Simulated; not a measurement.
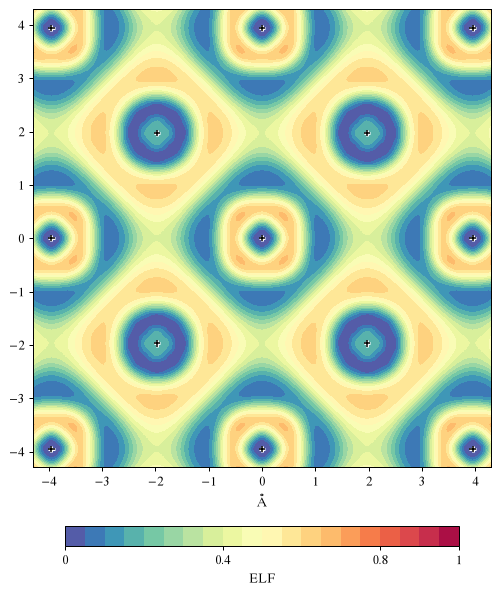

The electron localisation function on a plane through atoms (crosses mark nuclei in the plane).

These are results of DFT PBEsol, scalar-relativistic, plane waves, PAW, not measurements.

Candidates:
A. ZrS, a = 5.22 Å, b = 5.22 Å, c = 5.22 Å, α = 90.00°, β = 90.00°, γ = 90.00°. Space group Fm-3m; changed on purpose from its base cell (volume × 1.03); computed pressure about −4 GPa in this cell.
B. TiAl₃, a = 3.95 Å, b = 3.95 Å, c = 3.95 Å, α = 90.00°, β = 90.00°, γ = 90.00°. Space group Pm-3m; a cell that goes back to a database of computed crystals (as listed there, or changed since), not necessarily the ambient phase; computed without spin polarisation.
C. Ge, a = 5.68 Å, b = 5.68 Å, c = 5.68 Å, α = 90.00°, β = 90.00°, γ = 90.00°. Space group Fd-3m.

### Which system is this?

Candidate B: TiAl₃ on the (010) plane of the conventional cell, which holds Ti and Al. Ti–Al (2.79 Å): the ELF is about 0.35 at the midpoint.

Wall time of the runs: PBEsol cell relaxation (2 atoms), 9 s on 4 threads; PBEsol single point (2 runs, 2 to 4 atoms), 8.6 to 51 s each on one thread. They ran on Intel Xeon Platinum 8259CL (Skylake/Cascade Lake). Each time covers all that its run computed. The hosts were shared with other jobs. The program was a development build.
